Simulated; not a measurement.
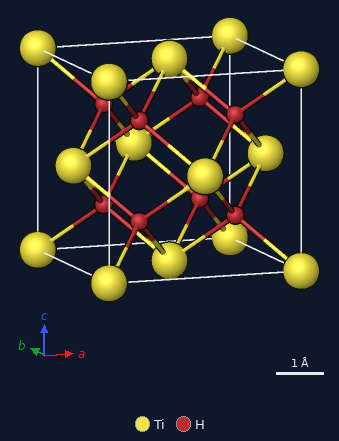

Lattice vibrations of solid TiH2, space group Fm-3m (No. 225), at the zone centre. Style: ball-and-stick. Shown: the conventional cell (4 times the calculation's cell), slightly off an axis. Lengths and directions refer to the drawn axes.

Method: DFT PBE, scalar-relativistic, plane waves, PAW. Set-up: plane-wave cutoff 420 eV; k-point mesh 20 × 20 × 20; occupations fermi dirac; smearing width 0.15 eV; no spin polarisation.

The frequencies depend somewhat on the k-mesh and the smearing.

### Which optical modes does it have, at what frequencies, and is it stable there?

The calculation's cell holds 3 atoms, so there are 6 optical modes, in 2 levels when close ones are counted together. The optical modes span T₁u + T₂g. No level is unstable.

```
level  symmetry  frequency (cm⁻¹)         activity
    1       T₁u              1101  infrared-active
    2       T₂g              1286     Raman-active
```

In this calculation the crystal has no gap, so free carriers would screen its infrared response.

The modes drawn as arrows (one member of each degenerate set):

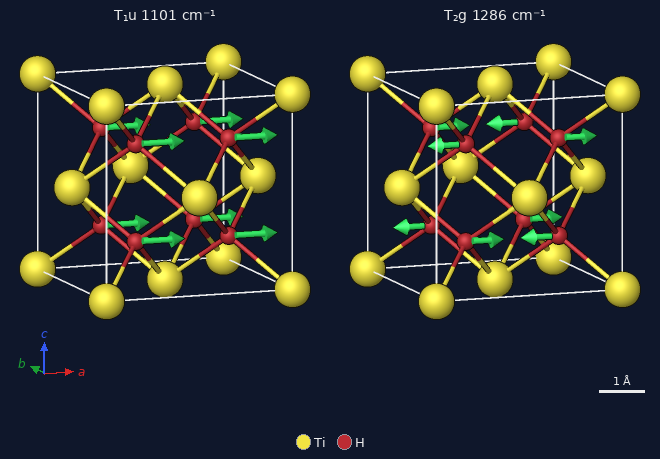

The PBE phonon run behind this took 2.1 min of wall time on one thread of Arm Neoverse V2, with a peak memory of 1.2 GiB. The command was `dft run input.yaml --threads 1 --pin off --max-ram 2560MiB --backend cpu --events-out ev --progress --plain --runs-dir out`. The host was shared, and the program was a development build.
